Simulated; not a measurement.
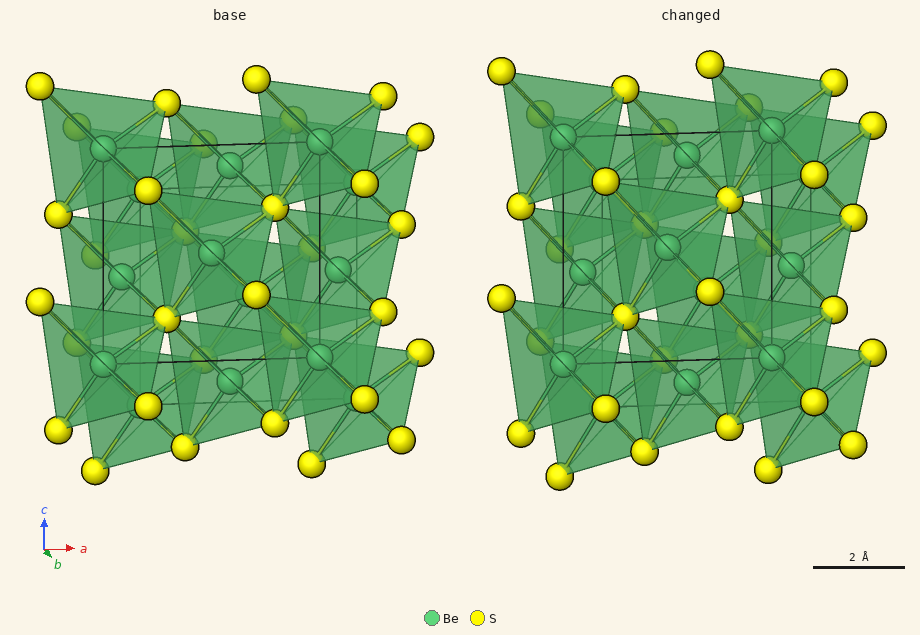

Left: a symmetric starting cell of BeS. Right: the same structure after one change, at the same scale. The picture is a polyhedral view of the conventional cell (4 times the calculation's cell), seen from a free direction. Lengths and directions refer to the drawn axes.

Method: DFT PBE, scalar-relativistic, plane waves, PAW. Settings: plane-wave cutoff 420 eV; k-point mesh 8 × 8 × 8; occupations gaussian; smearing width 0.02 eV; no spin polarisation.

Question: What was changed?

Answer: The cell is strained by −3.7 % along a and +5.3 % across it (volume +6.9 %), the atoms keeping their fractional coordinates. No relaxation follows. The starting cell wasn't computed here and needn't be at equilibrium, so the pressure needn't be due to the change alone.

Question: And its effect?

Answer: Near-neighbour distances before and after: Be–S 2.100 → 2.151 Å. The space group (tolerance 0.01 Å) goes from F-43m (No. 216) to I-4m2 (No. 119). The pressure is −4.4 GPa (not all of it need come from the change, since the unchanged cell can be under pressure at this level too). The principal stresses (compression positive) are 0.4 GPa along a and −6.8 GPa across it. All forces vanish by symmetry.

Timing: the PBE single point behind this (2 atoms in its input) took 1.1 s of wall time on one thread (processor not recorded). The program was a development build.
